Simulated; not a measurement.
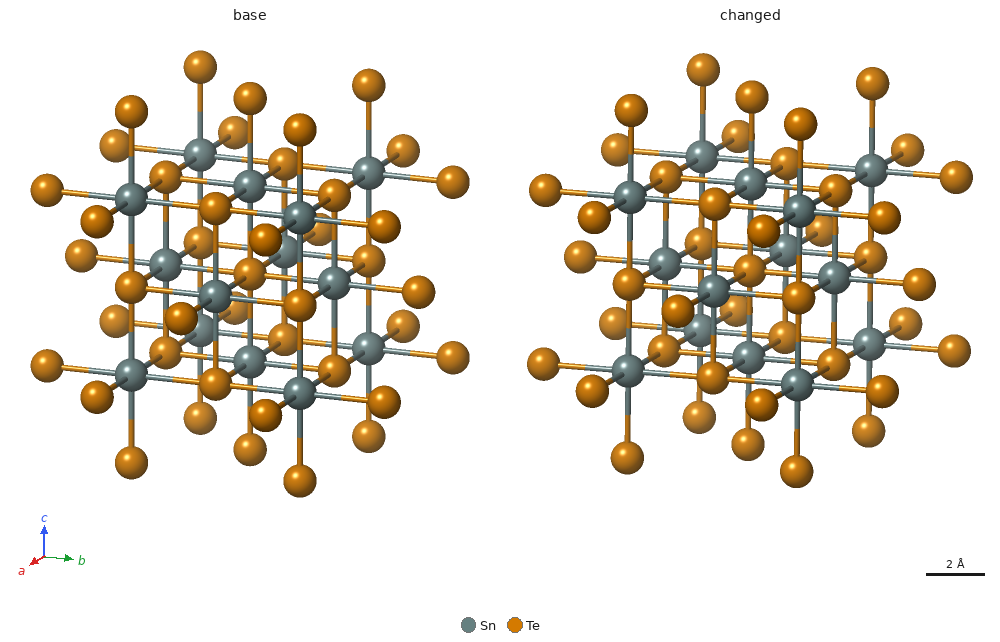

Left: a symmetric starting cell of SnTe. Right: the same structure after one change, at the same scale. A ball-and-stick model of the conventional cell (4 times the calculation's cell), seen slightly off an axis. Lengths and directions refer to the drawn axes.

Level of theory: DFT PBE, scalar-relativistic, plane waves, PAW. Settings: plane-wave cutoff 420 eV; k-point mesh 10 × 10 × 10; occupations gaussian; smearing width 0.05 eV; no spin polarisation.

What distinguishes the right structure from the left one?

Answer. The cell is strained by −4.3 % along [1 1 −1] and +1.7 % across it (volume −1.1 %), the atoms keeping their fractional coordinates. No relaxation follows. The starting cell wasn't computed here and needn't be at equilibrium, so pressure and forces aren't due to the change alone.

And its effect?

Answer. Some distances before and after: Sn–Te 3.156 → 3.147 Å. The space group (tolerance 0.01 Å) goes from Fm-3m (No. 225) to R-3m (No. 166). The pressure is 2.5 GPa (not all of it need come from the change, since the unchanged cell can be under pressure at this level too). The principal stresses (compression positive) are 3.7 GPa along [1 1 −1] and 1.9 GPa across it. All forces vanish by symmetry.

Run time: the PBE single point behind this (2 atoms in its input) took 23 s of wall time on one thread (processor not recorded). Command: `dft run input.yaml --threads 1 --pin off --max-ram 1331MiB --backend cpu --events-out ev --progress --plain --runs-dir out`. The program was a development build.
